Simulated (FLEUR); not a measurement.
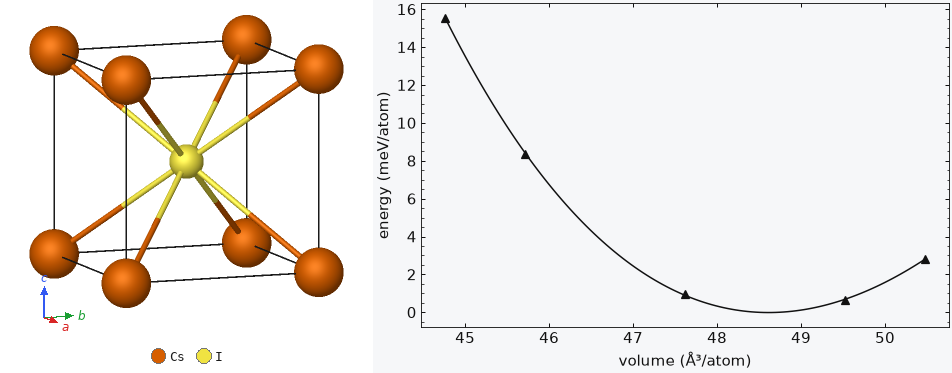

**Figure.** Energy against volume for CsI, space group Pm-3m (No. 221). The conventional cell is drawn beside the plot.

A third-order Birch–Murnaghan fit gives V0 = 48.61 Å³/atom, B0 = 13.7 GPa and B′ = 5.4. The energy is 15.54 meV/atom at volume 44.76 Å³/atom and 2.83 meV/atom at 50.48 Å³/atom; the lowest computed point is at volume 49.52 Å³/atom (0.65 meV/atom), and no other minimum shows.

Computed with FLEUR MaX-R8.1 (later development tree): all-electron LAPW DFT, no spin polarisation; energies at scaled volumes of the given cell, shape and fractions fixed, counted from the fit's minimum, third-order Birch-Murnaghan fit. Level: SCAN.

```json
{"setting": "k mesh", "value": "6×6×6"}
{"setting": "occupations", "value": "Fermi–Dirac"}
{"setting": "smearing width", "value": "0.05 eV"}
{"setting": "potentials", "value": "all electron"}
{"setting": "program settings", "value": "basis FLAPW, kmax 4.1 1/bohr"}
```

The given structure:
```yaml
crystal:
  lattice:
    - [4.56670, 0.00000, 0.00000]
    - [0.00000, 4.56670, 0.00000]
    - [0.00000, 0.00000, 4.56670]
  atoms:
    - { symbol: Cs, position: [0.00000, 0.00000, 0.00000] }
    - { symbol: I, position: [0.50000, 0.50000, 0.50000] }
```
